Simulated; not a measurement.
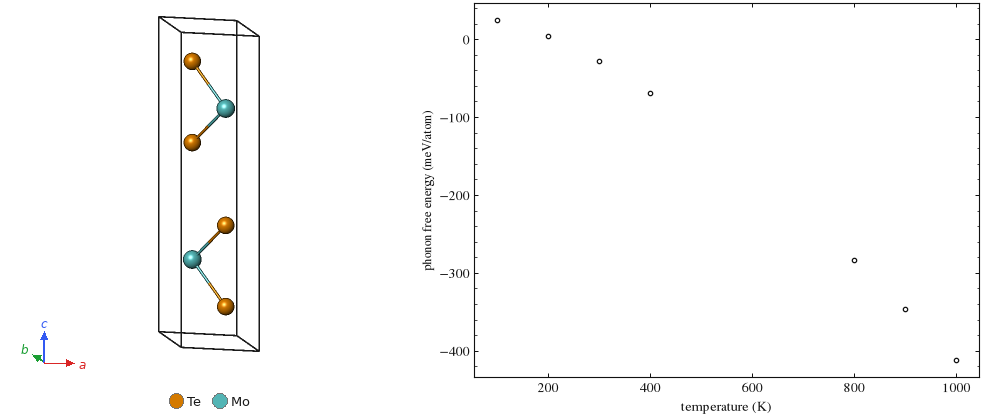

The figure shows the phonon free energy against temperature for Te₂Mo, space group P6_3/mmc (No. 194). The conventional cell is drawn beside the plot.

The given structure:
```
Te Mo
1.0
     3.49404    0.00000    0.00000
    -1.74702    3.02592    0.00000
     0.00000    0.00000   14.00622
Te Mo
4 2
Direct
  0.33333 0.66667 0.62111
  0.66667 0.33333 0.12111
  0.33333 0.66667 0.87889
  0.66667 0.33333 0.37889
  0.33333 0.66667 0.25000
  0.66667 0.33333 0.75000
```

Calculation: plane-wave density functional theory, PAW datasets, Gaussian smearing 0.05 eV: harmonic lattice thermodynamics at fixed volume from displacements in the supercell given. Level: PBEsol, collinear spin. The state reached is without moments.

- PAW set: soft_2
- wave cutoff: 420 eV
- symmetry use: detected
- k mesh of unit cell: 8×8×2
- supercell: (2, 2, 1)

The points at temperature 500 K, 600 K and 700 K are left out of the plot. What values does the calculation give there?

```
temperature (K)  phonon free energy (meV/atom)
            500                           -116
            600                           -168
            700                           -224
```

Time and hardware: the PBEsol phonon run behind this took 2.6 min on 4 threads of Arm Neoverse V2, with a peak memory of 4.9 GiB. Command: `dft run input.yaml --threads 4 --pin off --max-ram 7168MiB --backend cpu --events-out ev --progress --plain --runs-dir out`. The host was shared, and the program was a development build.
